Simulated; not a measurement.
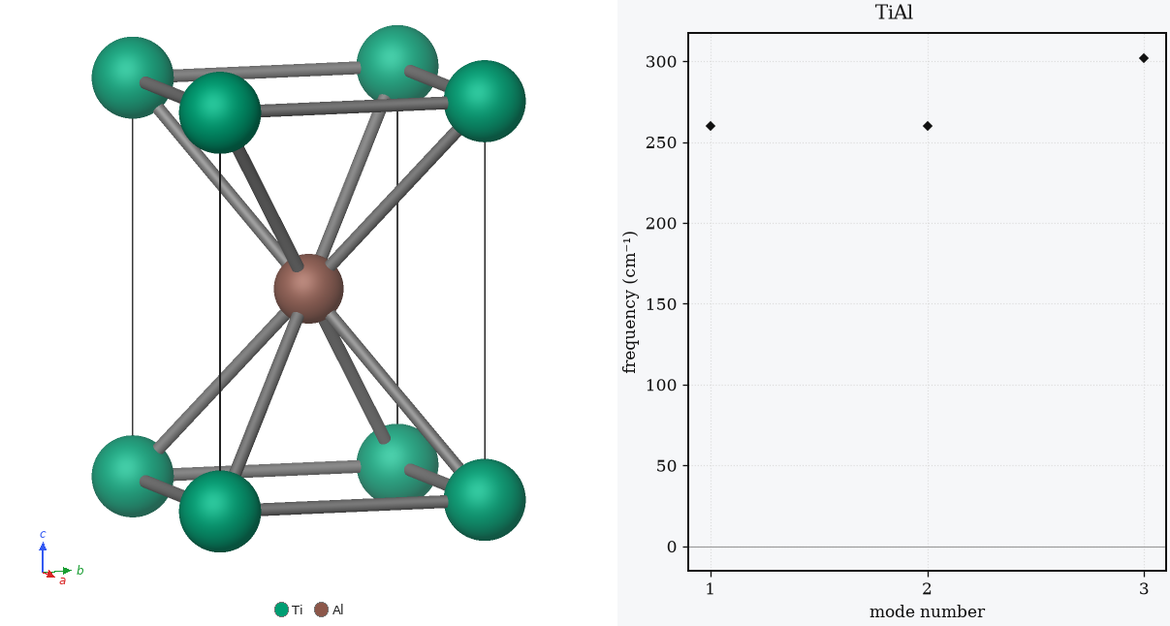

The figure shows the zone-centre optical phonon frequencies (the three acoustic modes are left out) for TiAl, space group P4/mmm (No. 123). The conventional cell is drawn beside the plot.

Structure:
```
CELL_PARAMETERS angstrom
2.82487 0.00000 0.00000
0.00000 2.82487 0.00000
0.00000 0.00000 4.07798
ATOMIC_POSITIONS crystal
Ti 0.00000 0.00000 0.00000
Al 0.50000 0.50000 0.50000
```

Computed with an electronic-structure code: harmonic phonon frequencies at the zone centre with atoms at rest in the given cell, without the long-range term of polar modes, the three translations left out, imaginary frequencies are negative; plane waves with PAW datasets, Γ-centred k mesh. Level: PBE, no spin polarisation.

```
       setting            value
   wave cutoff           420 eV
        k mesh         14×14×10
   occupations      Fermi–Dirac
smearing width          0.15 eV
      pressure            0 GPa
 phonon method  linear response
```

This calculation gives: highest mode 302.2 cm⁻¹ and lowest optical mode 260.1 cm⁻¹.

Now the cell is compressed by 13.7 % in volume, to 14.04 Å³/atom, with shape and atoms relaxed (pressure 22 GPa against 0). The second calculation uses k mesh 16×16×10. Predict the effect.

The highest mode rises from 302.2 to 391.3 cm⁻¹ (+29 %) and the lowest optical mode rises from 260.1 to 318.8 cm⁻¹ (+23 %). The shift of the highest mode amounts to a Grüneisen parameter of 1.76.

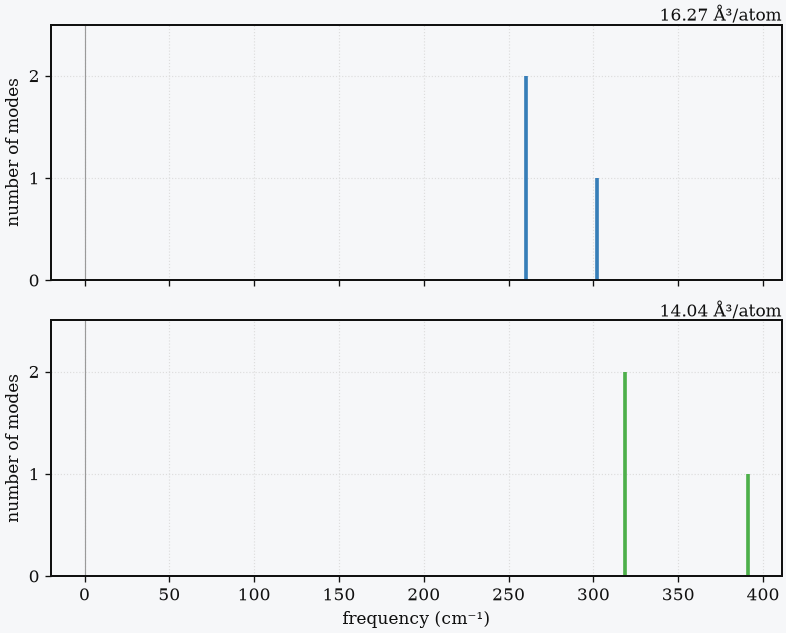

The two results together.

For both, limits of the calculation: metal sensitive to the k mesh.

Of two timed runs behind this (PBE phonon), the shorter took 57 s of wall time and the longer 64 s, on one thread of AMD EPYC 7R43 (Zen 3). Launch command: `dft run input.yaml --threads 1 --pin off --max-ram 3072MiB --backend cpu --events-out ev --progress --plain --runs-dir out`. The hosts were shared, and the program was a development build.
